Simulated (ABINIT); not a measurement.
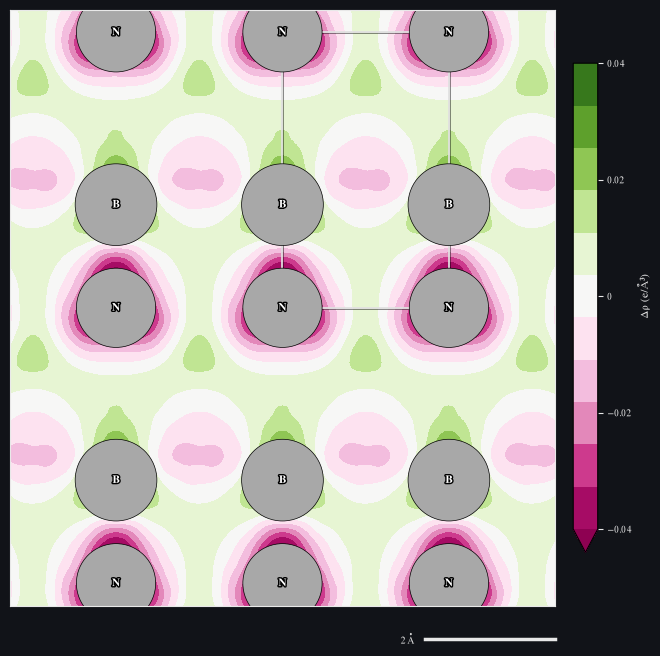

BN. Difference of the valence pseudo-densities of two functionals at the same geometry, on the (010) plane of the calculation cell: PBEsol less r2SCAN.

Space group P6₃mc; a structure from a database of computed crystals, not necessarily the ambient phase.

Both computed with ABINIT (plane waves, PAW), on the same k-point mesh. Grey discs cover the atomic cores.

What does the difference map show?

Answer. Against r2SCAN, PBEsol gives less density around N (−0.016 e/Å³ on average at 0.8 Å from the nucleus), more density in the space between the atoms (+0.006 e/Å³ on average) and a change of −0.025 e/Å³ at the midpoint of B–N.

Wall time of the runs with 4 atoms in the input: PBEsol band structure, 42 s; r2SCAN band structure, 2.8 min. They ran on one thread of Arm Neoverse V2. This isn't a like-for-like benchmark. The hosts were shared, so the times are rough.
